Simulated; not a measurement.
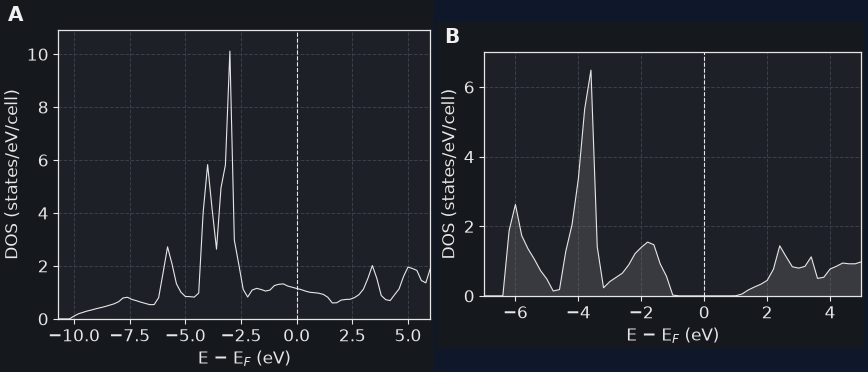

Two computed total densities of states (energies from the Fermi level, put mid-gap where there is a gap).

Question: Match each plot to its system.
1. TlF, space group I4/mmm (No. 139), 2 atoms in the cell; PBE, the program
2. In₂Pt, space group Fm-3m (No. 225), 3 atoms in the cell; r2SCAN, the program

Answer: A is 2 (In₂Pt: metal, 3 atoms in the cell); B is 1 (TlF: gap 2.0 eV, 2 atoms in the cell).

Of two timed runs behind this (inputs of 2 to 3 atoms), the shorter needed 27 s of wall time and the longer 74 s, on one thread of Intel Xeon 6975P-C (Granite Rapids). The hosts were shared, and the program was a development build.
